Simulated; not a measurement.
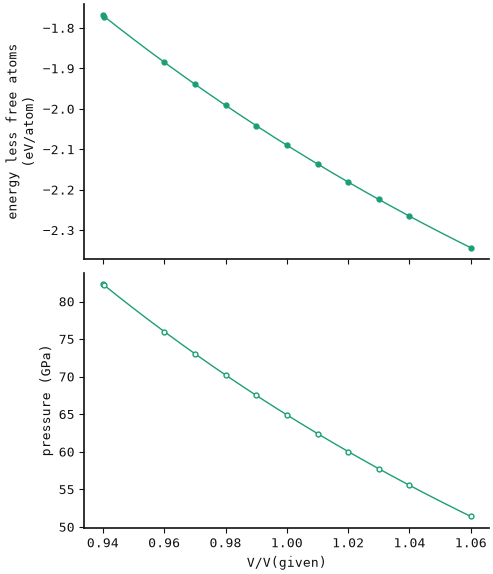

Figure. Energy less free atoms and pressure against V/V(given) for NaCl, space group Pm-3m (No. 221).

V(given) is 11.70 Å³/atom.

The energy less free atoms falls from −1.7688 eV/atom at V/V(given) 0.9400 to −2.3432 eV/atom at 1.0600. The pressure falls from 82.3 GPa at V/V(given) 0.9400 to 51.4 GPa at 1.0600.

Calculation: periodic Kohn-Sham DFT of a crystal at fixed atoms, scaled to the stated factor times the given cell; pressure positive in compression, energy less spherical unpolarised free atoms. Level: PBE.

- method: all-electron LAPW
- relativity: scalar
- k mesh: 8×8×8
- occupations: Fermi–Dirac
- smearing width: 0.02 eV
- basis error target: 0.25 (meV/atom)
- nucleus: Gaussian

Structure:
```yaml
crystal:
  lattice:
    - [2.86000, 0.00000, 0.00000]
    - [0.00000, 2.86000, 0.00000]
    - [0.00000, 0.00000, 2.86000]
  atoms:
    - { symbol: Na, position: [0.00000, 0.00000, 0.00000] }
    - { symbol: Cl, position: [0.50000, 0.50000, 0.50000] }
```

Note: cell far from its zero-pressure volume; the volumes run don't bracket the minimum of the energy, so any equilibrium value is extrapolated.

Run times: 12 timed runs behind this (inputs of 2 atoms) needed 4.8 to 9.4 s of wall time each (median 6.3 s), on one thread of Arm Neoverse V1. Launch command: `dft run input.yaml --threads 1 --pin off --max-ram 3072MiB --backend cpu --events-out ev --progress --plain --runs-dir out`. The hosts were shared with other jobs. The program was a development build.
